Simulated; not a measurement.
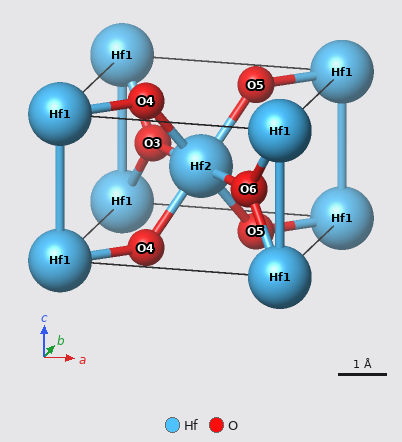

*The structure as given in the input (ball-and-stick view of the cell of the calculation, seen slightly off an axis; atoms are numbered from 1 in the order of the input).*

Near neighbours in the crystal (not all of them lie inside the picture): Hf has 2 Hf at 3.22 Å and 6 O at 2.09 Å; O has 3 Hf at 2.09 Å.

Band-structure calculation, with input and output: HfO$_{2}$ (part 1 of 2)

HfO$_{2}$ (6 atoms in the cell), computed with DFT, r2SCAN, plane waves, PAW, no spin polarisation.

The structure derives from a Materials Project entry. The geometry comes from this level: r2SCAN (a point of a series of strains). Figures and captions count atoms from 1; the log counts them from 0 in places.

## The program's output
```
scf.n_extra_bands = 5 over 38 filled bands (N_el = 76.0): the run solves 43 bands
Engine: dft, x86_64-unknown-linux-gnu
Pseudopotentials: kind: paw
Pseudopotential: Hf, paw, valence charge 26, recommended cutoff 500 eV (meta_gga), Hf.paw
Pseudopotential: O, paw, valence charge 6, recommended cutoff 500 eV (meta_gga), O.paw
Functional definition: r2SCAN
  parameter k0 = 0.174
  parameter k1 = 0.065
  parameter a1 = 4.9479
  exchange = r2scan_x(k0 = k0, k1 = k1, a1 = a1)
  correlation = r2scan_c
Crystal: 6 atoms, lattice volume = 75.377 Å³
Basis set: ecut = 500 eV, 1931 PW (Γ), exchange–correlation on 144×144×96 points (64 copies of the dense FFT grid, shifted against one another)
Bands: 43, of which v1, the nominal top of the filled ones, is band 38 counted from 1 (37 counted from 0)
Symmetry: 16 space group operations
Space group: P42/mnm (ITA 136), of the structure as read, at distance tolerance 4.2e-5 Å
k-points: 50 of 288
Non-local potential: Hf, projectors of the file, l = 0: 3, l = 1: 2, l = 2: 2, l = 3: 3
Non-local potential: O, projectors of the file, l = 0: 2, l = 1: 2, l = 2: 1
PAW form: soft (Blöchl's): semilocal exchange-correlation on the pseudo side does not see the compensation charge
PAW frozen core: Hf, regenerated for the run's functional (the file was generated under x = pbe(κ = 0.804, μ = 0.2195149727645171), c = pbe(β = 0.06672455060314922))
PAW frozen core: O, regenerated for the run's functional (the file was generated under x = pbe(κ = 0.804, μ = 0.2195149727645171), c = pbe(β = 0.06672455060314922))
PAW one-centre angular grid: Hf, 974 points (default); XC on 160 Gauss nodes
PAW one-centre angular grid: O, 302 points (default); XC on 160 Gauss nodes
Initial density: superposition of atomic densities (neutral atoms: chi_scale 0, normalization atom), corrected by the library's trained network
Initial wavefunctions: pseudopotential atomic-orbital guess
Functional: x = r2scan, c = r2scan; τ floored in thin density (d = 2e-4 eV/Å³)
SCF iter   1: F=—  HF=-33752.564651 eV  |F-HF|=—  |Δ(HF+E_count)|=         —  Δρ=1.09e-2  dr2=7.85e-2  dr2_τ=4.03e-1  ethr=1.77e-3  ⟨swp⟩=3.9  Hψ=6395  notcnv=0  defer=82
preconditioner: auto → Resta (q_TF=auto, 2.732 Å⁻¹)  ε∞=5.1  [insulator: Δε(μ)=4.686 eV  Ē_g=18.025 eV  n_scr=30 (ndim 8)  ℏωp=36.3 eV  f_vac=0.090  ε∞_Penn≈5.1]
SCF iter   2: F=—  HF=-33752.622784 eV  |F-HF|=—  |Δ(HF+E_count)|=   5.81e-2  Δρ=5.41e-3  dr2=1.72e-2  dr2_τ=3.02e-3  ethr=1.03e-4  ⟨swp⟩=2.0  Hψ=4551  notcnv=0  defer=149
SCF iter   3: F=—  HF=-33752.621623 eV  |F-HF|=—  |Δ(HF+E_count)|=   1.16e-3  Δρ=3.43e-3  dr2=4.35e-3  dr2_τ=7.89e-4  ethr=2.27e-5  ⟨swp⟩=2.0  Hψ=3500  notcnv=0  defer=150
SCF iter   4: F=—  HF=-33752.621606 eV  |F-HF|=—  |Δ(HF+E_count)|=   1.65e-5  Δρ=8.34e-4  dr2=5.34e-4  dr2_τ=9.64e-5  ethr=5.73e-6  ⟨swp⟩=2.0  Hψ=3495  notcnv=0  defer=150
SCF iter   5: F=—  HF=-33752.621596 eV  |F-HF|=—  |Δ(HF+E_count)|=   1.00e-5  Δρ=2.24e-4  dr2=2.23e-5  dr2_τ=3.21e-6  ethr=7.02e-7  ⟨swp⟩=2.0  Hψ=3956  notcnv=0  defer=150
SCF iter   6: F=—  HF=-33752.621607 eV  |F-HF|=—  |Δ(HF+E_count)|=   1.11e-5  Δρ=6.54e-5  dr2=2.65e-6  dr2_τ=3.77e-7  ethr=2.94e-8  ⟨swp⟩=2.0  Hψ=2728  notcnv=0  defer=51
SCF iter   7: F=—  HF=-33752.621607 eV  |F-HF|=—  |Δ(HF+E_count)|=   1.33e-7  Δρ=1.30e-5  dr2=1.72e-7  dr2_τ=9.71e-9  ethr=3.49e-9  ⟨swp⟩=2.0  Hψ=3600  notcnv=0  defer=51
SCF iter   8: F=-33752.621607 eV  HF=-33752.621607 eV  |F-HF|=3.43e-9  |Δ(HF+E_count)|=   1.78e-8  Δρ=2.55e-6  dr2=6.07e-9  dr2_τ=6.71e-10  ethr=1.32e-10  ⟨swp⟩=13.2  Hψ=15227  notcnv=0
SCF 1 converged in 8 iterations: F = -33752.621607 eV  dr2 = 6.07e-9
  greatest PAW one-centre occupation: 0.999 electrons in one spin orbital (limit 2), on the Hf atom at site 1 (counted from 0), in its partial waves of l = 3
```

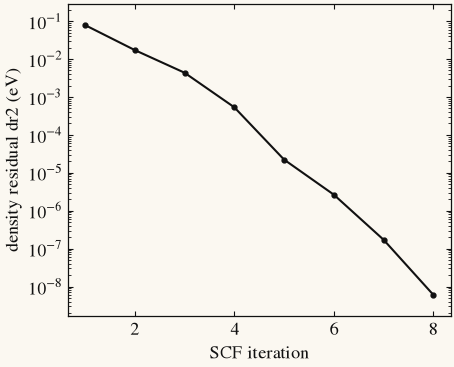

*Convergence of the self-consistent field: density residual dr2 against the SCF iteration.*

The residual falls at every step.

```
NSCF: frozen V_eff on 7 k-points
SCF converged after 8 iterations
Free energy (F): -33752.621607 eV
Harris-Foulkes:  -33752.621607 eV  (|F-HF|=3.43e-9)
Internal energy: -33752.621607 eV  (E = F + TS)
E sigma→0 (E₀):  -33752.621607 eV
Fermi energy:    12.015164 eV
--- Per-component energies (eV) ---
  E_band       = -181.967180
  E_kinetic    = 1546.772021
  E_local      = -13026.303896  (includes V_loc(G=0)·N_el)
  E_nonlocal   = -2304.017499
  E_hartree    = 5929.090179
  E_xc         = -860.693193
  E_vxc        = -1009.356701  (∫ρ·V_xc dr)
  E_paw        = -14544.274230  (= ΣΔE_a)
  E_vpaw       = 2696.964741  (= ΣTr[D̂ρ^β])
  E_aug_tail   = 0.004041  (compensation charges beyond the density's cutoff)
  E_vtau       = 55.785889  (kinetic-family band-sum trace: ∫τ·v_τ [+ j·A + Jᵃ·Aᵃ] dr)
  E_ewald      = -10493.714312
  E_core_change = 0.515280  (= ΣΔE_core)
  E_smearing   = -0.000000  (= −TS)
  E_closure    = 0.000000  (closes the sum)
  Σ components = -33752.621607   (vs F -33752.621607, Δ=0.00e0)
--- Forces (eV/Å), atoms counted from 1 ---
  atom   1  Hf     0.00000000    -0.00000000     0.00000000
  atom   2  Hf     0.00000000     0.00000000     0.00000000
  atom   3  O     -0.00330224     0.00330224     0.00000000
  atom   4  O      0.00330224     0.00330224     0.00000000
  atom   5  O     -0.00330224    -0.00330224     0.00000000
  atom   6  O      0.00330224    -0.00330224     0.00000000
  max |Σ_I F_I| component: 3.47e-18 eV/Å
--- Stress (GPa, compression-positive) ---
        0.004796       0.000000       0.000000
        0.000000       0.004796       0.000000
        0.000000       0.000000       0.024972
  P = ⅓ Tr σ = 0.0115 GPa (0.115 kbar)
--- Band table (eV; the first three rows and the last of 50) ---
  k-point 0: bands = ["-49.9348", "-49.9247", "-18.2351", "-18.2351", "-17.9231", "-17.9231", "-17.8015", "-17.7408", "-6.5869", "-5.8439", "-4.7461", "-4.7461", "1.6995", "1.6995", "1.7092", "1.7467", "1.7513", "1.7513", "1.7570", "1.7570", "1.7792", "1.7859", "1.8032", "1.8082", "1.8810", "1.8810", "6.5263", "6.9697", "7.7063", "8.4468", "8.4468", "10.1782", "10.1782", "10.3944", "11.3408", "11.6052", "11.6052", "12.0152", "16.5449", "16.6902", "17.7859", "18.1632", "18.1632"]
  k-point 1: bands = ["-49.9314", "-49.9221", "-18.2074", "-18.2074", "-17.9215", "-17.9215", "-17.8956", "-17.8419", "-6.4061", "-5.7130", "-4.8511", "-4.8511", "1.7044", "1.7044", "1.7154", "1.7484", "1.7530", "1.7530", "1.7582", "1.7582", "1.7764", "1.7818", "1.7985", "1.8001", "1.8680", "1.8680", "6.7799", "7.1607", "7.8696", "8.4312", "8.4312", "9.9626", "10.3660", "10.3660", "10.8111", "11.4135", "11.4135", "11.9111", "16.8531", "17.1570", "17.6736", "18.1149", "18.1149"]
  k-point 2: bands = ["-49.9231", "-49.9159", "-18.1360", "-18.1360", "-18.1139", "-18.0767", "-17.9214", "-17.9214", "-5.9616", "-5.4175", "-5.1007", "-5.1007", "1.7179", "1.7179", "1.7356", "1.7476", "1.7546", "1.7546", "1.7631", "1.7631", "1.7694", "1.7723", "1.7771", "1.8017", "1.8379", "1.8379", "7.4407", "7.6171", "8.3433", "8.4982", "8.4982", "9.0732", "9.7937", "10.6816", "10.6816", "10.9390", "10.9390", "11.5427", "17.4712", "17.5229", "18.0269", "18.2005", "18.2005"]
  k-point 49: bands = ["-49.9091", "-49.9091", "-18.3950", "-18.3950", "-17.9921", "-17.9921", "-17.9692", "-17.9692", "-5.4994", "-5.4994", "-5.1036", "-5.1036", "1.7460", "1.7460", "1.7522", "1.7522", "1.7544", "1.7544", "1.7597", "1.7597", "1.7619", "1.7619", "1.7961", "1.7961", "1.8054", "1.8054", "7.9320", "7.9320", "8.0313", "8.0313", "8.8999", "8.8999", "9.9816", "9.9816", "10.9492", "10.9492", "11.5278", "11.5278", "17.6863", "17.6863", "18.4201", "18.4201", "18.9941"]
```

## File bands.tsv
```
# k_distance	band_0	band_1	band_2	band_3	band_4	band_5	band_6	band_7	band_8	band_9	band_10	band_11	band_12	band_13	band_14	band_15	band_16	band_17	band_18	band_19	band_20	band_21	band_22	band_23	band_24	band_25	band_26	band_27	band_28	band_29	band_30	band_31	band_32	band_33	band_34	band_35	band_36	band_37	band_38	band_39	band_40	band_41	band_42
# fermi_ev = 12.015164
# lock_threshold_ev = 1e-6
# [0, 0, 0] at k_distance = 0.000000
# [0, 0.5, 0] at k_distance = 0.649318
# [0.5, 0.5, 0] at k_distance = 1.298635
# [0, 0, 0.5] at k_distance = 2.638458
# [0, 0.5, 0.5] at k_distance = 3.287775
# [0.5, 0.5, 0.5] at k_distance = 3.937093
# [-0.002604, -0.002604, 0] at k_distance = 5.280197
# levels_relative_to = fermi_ev
# free_energy_ev = -33752.621607
# largest_residual_norms_ev = 1.130e-3 1.832e-3 1.304e-3 3.350e-3 2.331e-4 2.161e-3 2.761e-4 1.528e-3 8.556e-4 1.085e-3 7.468e-4 9.126e-4 7.538e-4 1.058e-3 5.516e-4 7.041e-4 6.208e-4 6.345e-4 4.786e-4 5.647e-4 1.059e-3 6.634e-4 6.691e-4 7.505e-4 6.821e-4 8.307e-4 1.022e-3 1.314e-3 9.925e-4 1.194e-3 1.468e-3 1.599e-3 1.430e-3 1.324e-3 1.416e-3 1.595e-3 1.485e-3 4.668e-4 1.180e-3 1.369e-3 1.362e-3 1.108e-3 1.196e-3
0.000000	-61.949993	-61.939844	-30.250216	-30.250216	-29.938225	-29.938225	-29.816704	-29.755995	-18.602046	-17.859028	-16.761250	-16.761250	-10.315686	-10.315686	-10.305931	-10.268437	-10.263829	-10.263829	-10.258166	-10.258166	-10.235942	-10.229256	-10.211925	-10.206958	-10.134142	-10.134142	-5.488863	-5.045433	-4.308911	-3.568322	-3.568322	-1.837006	-1.837006	-1.620755	-0.674362	-0.409940	-0.409940	0.000000	4.529765	4.675039	5.770719	6.148000	6.148000
0.649318	-61.944897	-61.944897	-30.153297	-30.153297	-30.046851	-30.046851	-29.786284	-29.786284	-17.876683	-17.876683	-17.174603	-17.174603	-10.283416	-10.283416	-10.276626	-10.276626	-10.265934	-10.265934	-10.258167	-10.258167	-10.232447	-10.232447	-10.223892	-10.223892	-10.214760	-10.214760	-4.211939	-4.211939	-3.469581	-3.469581	-2.817049	-2.817049	-2.716361	-2.716361	-1.413298	-1.413298	-0.639739	-0.639739	5.176385	5.176385	6.761687	6.761687	7.011655
1.298635	-61.944874	-61.944874	-30.269975	-30.269975	-29.926313	-29.926313	-29.786091	-29.786091	-18.166649	-18.166649	-16.824371	-16.824371	-10.317051	-10.317051	-10.287842	-10.287842	-10.261149	-10.261149	-10.249980	-10.249980	-10.232277	-10.232277	-10.208736	-10.208736	-10.159174	-10.159174	-5.271996	-5.271996	-3.645356	-3.645356	-2.314638	-2.314638	-1.743081	-1.743081	-1.102366	-1.102366	-0.764529	-0.764529	4.750816	4.750816	6.210110	6.210110	7.165409
2.638458	-61.924330	-61.924330	-30.411662	-30.411662	-30.002842	-30.002842	-29.981651	-29.981650	-17.460128	-17.460128	-17.192159	-17.192159	-10.270476	-10.270476	-10.264678	-10.264678	-10.256828	-10.256828	-10.256133	-10.256133	-10.255570	-10.255570	-10.218651	-10.218651	-10.213521	-10.213521	-4.002750	-4.002750	-3.288694	-3.288694	-3.102670	-3.102670	-2.060187	-2.060187	-2.047785	-2.047785	-0.981733	-0.981733	6.125981	6.125981	6.627717	6.627717	6.649017
3.287775	-61.924309	-61.924309	-30.449988	-30.449988	-29.983439	-29.983439	-29.959064	-29.959064	-17.882598	-17.882598	-16.730418	-16.730418	-10.287575	-10.287575	-10.266897	-10.266897	-10.259981	-10.259981	-10.255715	-10.255715	-10.246563	-10.246563	-10.237146	-10.237146	-10.160345	-10.160345	-4.660642	-4.660642	-3.616356	-3.616356	-2.403892	-2.403892	-1.764811	-1.764811	-1.748700	-1.748700	-0.882394	-0.882394	4.746300	4.746300	6.864307	6.864307	7.452849
```

Cost: the r2SCAN single point behind this (6 atoms in its input) took 2.3 s of wall time on 4 threads of AMD EPYC 9R45 (Zen 5), with a peak memory of 0.65 GiB. Launch command: `dft run input.yaml --threads 4 --pin off --max-ram 4608MiB --backend cpu --events-out ev --progress --plain --runs-dir out`. The host was shared with other jobs. The program was a development build.
